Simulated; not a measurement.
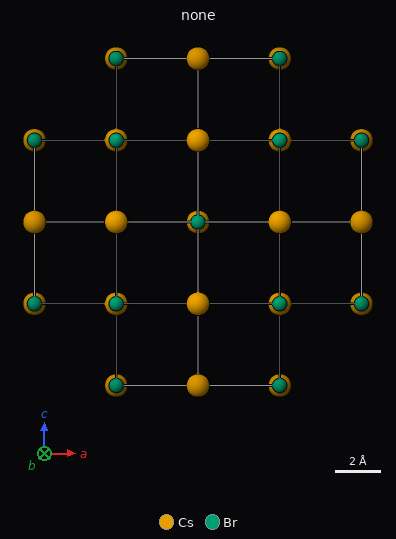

Crystalline CsBr (set up in Fm-3m), relaxed (cell and atoms) with several dispersion corrections. The picture shows the result with none. A ball-and-stick model of the conventional cell (4 times the calculation's cell), seen along the b axis. Lengths and directions refer to the drawn axes.

Computed with an electronic-structure code: PBE, built-in PAW. (plane-wave cutoff 420 eV; k-point mesh 6 × 6 × 6; occupations fermi-dirac; smearing width 0.05 eV; no spin polarisation; cell and atoms relaxed; force threshold 0.01 eV/Å)

```tsv
dispersion correction	volume (Å³/atom)	a (Å)
none	50.415	7.388
D4	?	?
D3(BJ)-ATM	48.174	7.277
D3(BJ)	47.966	7.267
```

Q: One row is withheld. What does the calculation give there?

A: With D4 the volume falls between D3(BJ)-ATM (48.174) and none (50.415). The calculation gives 48.541 Å³/atom (a = 7.296 Å). In order of volume: D3(BJ) < D3(BJ)-ATM < D4 < none; the spread is 5.1 %.

Whether another phase lies lower wasn't checked.

Timing: 4 timed runs behind this (inputs of 2 atoms) took 2.9 to 3.1 s of wall time each, on 2 threads of Arm Neoverse V2. Among them: PBE+D4 cell relaxation, 2.9 s; PBE+D3(BJ) cell relaxation, 3.1 s. This isn't a like-for-like benchmark. The hosts were shared, so the times are rough. The program was a development build.
